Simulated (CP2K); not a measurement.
# Single-point calculation, with input and output: BiSb

System: BiSb (R3m, 2 atoms in the cell).
Method: with the settings of its input (CP2K 2026.2).

The structure derives from a Materials Project entry. Some settings of this run were made unusual or wrong on purpose. The geometry comes from this level: r2scan-rvv10.

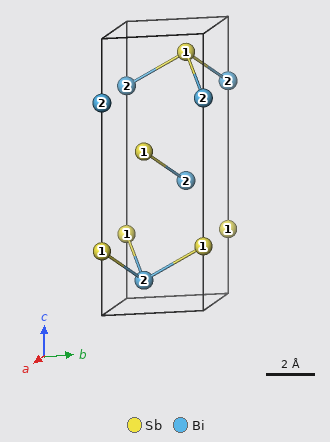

The input geometry (ball-and-stick view of the cell 3 times as large as that of the calculation, set on its symmetry axes, seen slightly off an axis; atoms are numbered from 1 in the order of the input). An atom can appear more than once, as a periodic image.

## Input file
```
&GLOBAL
 PROJECT run
 RUN_TYPE ENERGY_FORCE
 PRINT_LEVEL LOW
&END GLOBAL
&FORCE_EVAL
 METHOD QS
 STRESS_TENSOR ANALYTICAL
 &DFT
  BASIS_SET_FILE_NAME BASIS_MOLOPT
  POTENTIAL_FILE_NAME GTH_POTENTIALS
  &QS
   EXTRAPOLATION USE_GUESS
  &END QS
  &MGRID
   CUTOFF 350
   REL_CUTOFF 50
  &END MGRID
  &XC
   &XC_FUNCTIONAL PBE
   &END XC_FUNCTIONAL
  &END XC
  &KPOINTS
   SCHEME MONKHORST-PACK 5 5 5
   SYMMETRY F
   FULL_GRID F
  &END KPOINTS
  &SCF
   ADDED_MOS 8
   EPS_SCF 1e-6
   MAX_SCF 80
   &DIAGONALIZATION
   &END DIAGONALIZATION
   &MIXING
    METHOD BROYDEN_MIXING
    ALPHA 1.5
   &END MIXING
   &SMEAR
    METHOD FERMI_DIRAC
    ELECTRONIC_TEMPERATURE [K] 232
   &END SMEAR
   &PRINT
    &ITERATION_INFO
    &END ITERATION_INFO
   &END PRINT
  &END SCF
  &PRINT
   &BAND_STRUCTURE
    FILE_NAME bands.bs
    ADDED_MOS 6
    &KPOINT_SET
     UNITS B_VECTOR
     SPECIAL_POINT 0.00000000 0.00000000 0.00000000
     NPOINTS 0
    &END KPOINT_SET
    &KPOINT_SET
     UNITS B_VECTOR
     SPECIAL_POINT -0.50000000 -0.50000000 -0.50000000
     NPOINTS 0
    &END KPOINT_SET
    &KPOINT_SET
     UNITS B_VECTOR
     SPECIAL_POINT -0.50000000 -0.23777632 -0.76222368
     NPOINTS 0
    &END KPOINT_SET
    &KPOINT_SET
     UNITS B_VECTOR
     SPECIAL_POINT -0.23777632 0.23777632 -0.50000000
     NPOINTS 0
    &END KPOINT_SET
    &KPOINT_SET
     UNITS B_VECTOR
     SPECIAL_POINT 0.00000000 0.00000000 -0.50000000
     NPOINTS 0
    &END KPOINT_SET
    &KPOINT_SET
     UNITS B_VECTOR
     SPECIAL_POINT 0.00000000 0.36888816 -0.36888816
     NPOINTS 0
    &END KPOINT_SET
    &KPOINT_SET
     UNITS B_VECTOR
     SPECIAL_POINT -0.36888816 0.00000000 -0.63111184
     NPOINTS 0
    &END KPOINT_SET
    &KPOINT_SET
     UNITS B_VECTOR
     SPECIAL_POINT -0.50000000 0.00000000 -0.50000000
     NPOINTS 0
    &END KPOINT_SET
    &KPOINT_SET
     UNITS B_VECTOR
     SPECIAL_POINT 0.20703100 0.23828100 0.37760400
     NPOINTS 0
    &END KPOINT_SET
    &KPOINT_SET
     UNITS B_VECTOR
     SPECIAL_POINT -0.00781200 0.00651000 -0.49869800
     NPOINTS 0
    &END KPOINT_SET
    &KPOINT_SET
     UNITS B_VECTOR
     SPECIAL_POINT -0.50000000 -0.44755526 -0.55244474
     NPOINTS 0
    &END KPOINT_SET
   &END BAND_STRUCTURE
  &END PRINT
 &END DFT
 &SUBSYS
  &CELL
   A 4.68332453 0.00000000 0.00000000
   B 2.58242403 3.90699562 0.00000000
   C 2.58242403 1.38864142 3.65188852
  &END CELL
  &COORD
   SCALED
   Sb 0.76769729 0.76769729 0.76769729
   Bi 0.23230136 0.23230136 0.23230136
  &END COORD
  &KIND Sb
   BASIS_SET DZVP-MOLOPT-SR-GTH
   POTENTIAL GTH-PBE
  &END KIND
  &KIND Bi
   BASIS_SET DZVP-MOLOPT-SR-GTH
   POTENTIAL GTH-PBE
  &END KIND
 &END SUBSYS
 &PRINT
  &STRESS_TENSOR
  &END STRESS_TENSOR
  &FORCES
  &END FORCES
 &END PRINT
&END FORCE_EVAL
```

Run on 2 threads of Arm Neoverse V1, 24 GiB of memory available, shared host.

Launched with:
```bash
cp2k.psmp -i run.inp
```

## Log
```
9ca577

 CP2K| version string:                                       CP2K version 2026.2
 CP2K|            -lib tblite libvori libbqb
 CP2K| Input file name                                                   run.inp

 GLOBAL| Force Environment number                                              1
 GLOBAL| Cholesky decomposition library                                ScaLAPACK
 GLOBAL| Direct generalized diagonalization requested                          F
 GLOBAL| Matrix multiplication library                                 ScaLAPACK

 GENERATE|  Preliminary Number of Bonds generated:                             0
 GENERATE|  Achieved consistency in connectivity generation.

 *******************************************************************************
 *******************************************************************************
 **                                                                           **
 **     #####                         ##              ##                      **
 **    ##   ##            ##          ##              ##                      **
 **   ##     ##                       ##            ######                    **
 **   ##     ##  ##   ##  ##   #####  ##  ##   ####   ##    #####    #####    **
 **   ##     ##  ##   ##  ##  ##      ## ##   ##      ##   ##   ##  ##   ##   **
 **   ##  ## ##  ##   ##  ##  ##      ####     ###    ##   ######   ######    **
 **    ##  ###   ##   ##  ##  ##      ## ##      ##   ##   ##       ##        **
 **     #######   #####   ##   #####  ##  ##  ####    ##    #####   ##        **
 **           ##                                                    ##        **
 **                                                                           **
 **                                                ... make the atoms dance   **
 **                                                                           **
 **                      J. Chem. Phys. 152, 194103 (2020)                    **
 **                                                                           **
 *******************************************************************************

 TOTAL NUMBERS AND MAXIMUM NUMBERS

  Total number of            - Atomic kinds:                                   2
                             - Atoms:                                          2
                             - Shell sets:                                     2
                             - Shells:                                        10
                             - Primitive Cartesian functions:                 10
                             - Cartesian basis functions:                     28
                             - Spherical basis functions:                     26

  Maximum angular momentum of- Orbital basis functions:                        2
                             - Local part of the GTH pseudopotential:          0
                             - Non-local part of the GTH pseudopotential:      4

 SCF PARAMETERS         Density guess:                                    ATOMIC
                        --------------------------------------------------------
                        max_scf:                                              80
                        max_scf_history:                                       0
                        max_diis:                                              4
                        --------------------------------------------------------
                        eps_scf:                                        1.00E-06
                        eps_scf_history:                                0.00E+00
                        eps_diis:                                       1.00E-01
                        eps_eigval:                                     1.00E-05
                        --------------------------------------------------------
                        level_shift [a.u.]:                             0.000000
                        added MOs                                         8    0
                        --------------------------------------------------------
                        Mixing method:                            BROYDEN_MIXING
                                                charge density mixing in g-space
                        --------------------------------------------------------
                        Smear method:                                FERMI_DIRAC
                        Electronic temperature [K]:                        232.0
                        Electronic temperature [a.u.]:                  7.35E-04
                        Accuracy threshold:                             1.00E-10
                        --------------------------------------------------------
                        No outer SCF

 Extrapolation method: initial_guess

 Number of electrons:                                                         10
 Number of occupied orbitals:                                                  5
 Number of molecular orbitals:                                                13

 Number of orbital functions:                                                 26
 Number of independent orbital functions:                                     26

 SCF WAVEFUNCTION OPTIMIZATION

  ------------------------------------------------------------------------------
     1 NoMix/Diag. 0.15E+01    0.4     0.34644614       -11.1274173170 -1.11E+01
     2 Broy./Diag. 0.15E+01    0.7     0.14769386       -11.0335335691  9.39E-02
     3 Broy./Diag. 0.15E+01    0.7     0.12063352       -11.0609654454 -2.74E-02
     4 Broy./Diag. 0.15E+01    0.7     0.02177663       -11.0650705309 -4.11E-03
     5 Broy./Diag. 0.15E+01    0.7     0.00098030       -11.0690252619 -3.95E-03
     6 Broy./Diag. 0.15E+01    0.7     0.00022625       -11.0689397637  8.55E-05
     7 Broy./Diag. 0.15E+01    0.7     0.00002462       -11.0688120472  1.28E-04
     8 Broy./Diag. 0.15E+01    0.7     0.00000617       -11.0688272237 -1.52E-05
     9 Broy./Diag. 0.15E+01    0.7     0.00000458       -11.0688293800 -2.16E-06
    10 Broy./Diag. 0.15E+01    0.7     0.00000224       -11.0688290865  2.94E-07
    11 Broy./Diag. 0.15E+01    0.7     0.00000024       -11.0688289321  1.54E-07

  *** SCF run converged in    11 steps ***

  Electronic density on regular grids:        -10.0000000000        0.0000000000
  Core density on regular grids:                9.9999999963       -0.0000000037
  Total charge density on r-space grids:       -0.0000000037
  Total charge density g-space grids:          -0.0000000037

  Overlap energy of the core charge distribution:               0.00000000030105
  Self energy of the core charge distribution:                -23.60997872039392
  Core Hamiltonian energy:                                      4.76692040087504
  Hartree energy:                                              10.52337531324492
  Exchange-correlation energy:                                 -2.74914577966488
  Electronic entropic energy:                                  -0.00000014644298
  Fermi energy:                                                 0.17184732468261

  Total energy:                                               -11.06882893208015
  Total energy (extrapolated to T->0):                        -11.06882885885866

 KPOINTS| Band Structure Calculation
 KPOINTS| Number of k-point sets                                              11
 KPOINTS| Number of added MOs/bands                                            6
 KPOINTS| Number of k-points in set    1                                       1
 KPOINTS| In units of b-vector [2pi/Bohr]
 KPOINTS| Special point     1 not specifi     0.000000     0.000000     0.000000
 KPOINTS| Time for k-point line                                            0.003
 KPOINTS| Number of k-points in set    2                                       1
 KPOINTS| In units of b-vector [2pi/Bohr]
 KPOINTS| Special point     1 not specifi    -0.500000    -0.500000    -0.500000
 KPOINTS| Time for k-point line                                            0.003
 KPOINTS| Number of k-points in set    3                                       1
 KPOINTS| In units of b-vector [2pi/Bohr]
 KPOINTS| Special point     1 not specifi    -0.500000    -0.237776    -0.762224
 KPOINTS| Time for k-point line                                            0.003
 KPOINTS| Number of k-points in set    4                                       1
 KPOINTS| In units of b-vector [2pi/Bohr]
 KPOINTS| Special point     1 not specifi    -0.237776     0.237776    -0.500000
 KPOINTS| Time for k-point line                                            0.003
 KPOINTS| Number of k-points in set    5                                       1
 KPOINTS| In units of b-vector [2pi/Bohr]
 KPOINTS| Special point     1 not specifi     0.000000     0.000000    -0.500000
 KPOINTS| Time for k-point line                                            0.003
 KPOINTS| Number of k-points in set    6                                       1
 KPOINTS| In units of b-vector [2pi/Bohr]
 KPOINTS| Special point     1 not specifi     0.000000     0.368888    -0.368888
 KPOINTS| Time for k-point line                                            0.003
 KPOINTS| Number of k-points in set    7                                       1
 KPOINTS| In units of b-vector [2pi/Bohr]
 KPOINTS| Special point     1 not specifi    -0.368888     0.000000    -0.631112
 KPOINTS| Time for k-point line                                            0.003
 KPOINTS| Number of k-points in set    8                                       1
 KPOINTS| In units of b-vector [2pi/Bohr]
 KPOINTS| Special point     1 not specifi    -0.500000     0.000000    -0.500000
 KPOINTS| Time for k-point line                                            0.003
 KPOINTS| Number of k-points in set    9                                       1
 KPOINTS| In units of b-vector [2pi/Bohr]
 KPOINTS| Special point     1 not specifi     0.207031     0.238281     0.377604
 KPOINTS| Time for k-point line                                            0.003
 KPOINTS| Number of k-points in set   10                                       1
 KPOINTS| In units of b-vector [2pi/Bohr]
 KPOINTS| Special point     1 not specifi    -0.007812     0.006510    -0.498698
 KPOINTS| Time for k-point line                                            0.002
 KPOINTS| Number of k-points in set   11                                       1
 KPOINTS| In units of b-vector [2pi/Bohr]
 KPOINTS| Special point     1 not specifi    -0.500000    -0.447555    -0.552445
 KPOINTS| Time for k-point line                                            0.003

 ENERGY| Total FORCE_EVAL ( QS ) energy [hartree]            -11.068828863265466

 FORCES| Atomic forces [hartree/bohr]
 FORCES|   Atom     x               y               z               |f|
 FORCES|      1 -1.68453872E-03 -9.05811324E-04 -6.24644955E-04   2.01205024E-03
 FORCES|      2  1.68448917E-03  9.05784675E-04  6.24626578E-04   2.01199105E-03
 FORCES| Sum    -4.95580861E-08 -2.66489431E-08 -1.83771550E-08
 FORCES| Total atomic force                                       5.91936643E-08

 STRESS| Analytical stress tensor [bar]
 STRESS|                        x                   y                   z
 STRESS|      x        1.76456086759E+04  -3.40887850537E+03  -2.35076515664E+03
 STRESS|      y       -3.40887850537E+03   2.21519306586E+04  -1.26403408608E+03
 STRESS|      z       -2.35076515664E+03  -1.26403408608E+03   2.31132373950E+04
 STRESS| 1/3 Trace                                             2.09702589098E+04
 STRESS| Determinant                                           8.59514917650E+12

 STRESS| Eigenvectors and eigenvalues of the analytical stress tensor [bar]
 STRESS|                        1                   2                   3
 STRESS| Eigenvalues   1.49408494641E+04   2.39849188583E+04   2.39850084072E+04
 STRESS|      x           0.837220732111     -0.020326610388     -0.546487213605
 STRESS|      y           0.450197663835     -0.541692510506      0.709853004177
 STRESS|      z           0.310456936146      0.840330918729      0.444365207715
```

## What the run reported

```json
{"quantity": "outcome", "value": "converged"}
{"quantity": "space group (tolerance 0.01 Å)", "value": "R3m (160)"}
{"quantity": "electrons treated", "value": "10"}
{"quantity": "free energy", "value": "−301.1982 eV"}
{"quantity": "band gap", "value": "none (metallic)"}
{"quantity": "pressure", "value": "2.10 GPa"}
{"quantity": "largest force (length of the vector)", "value": "0.103 eV/Å"}
{"quantity": "wall time", "value": "9.2 s (CPU time 17 s)"}
{"quantity": "peak memory", "value": "0.23 GiB"}
```

Some settings of this run were drawn to be unusual or wrong. It converged; results that depend on the unusual settings are not reference values.
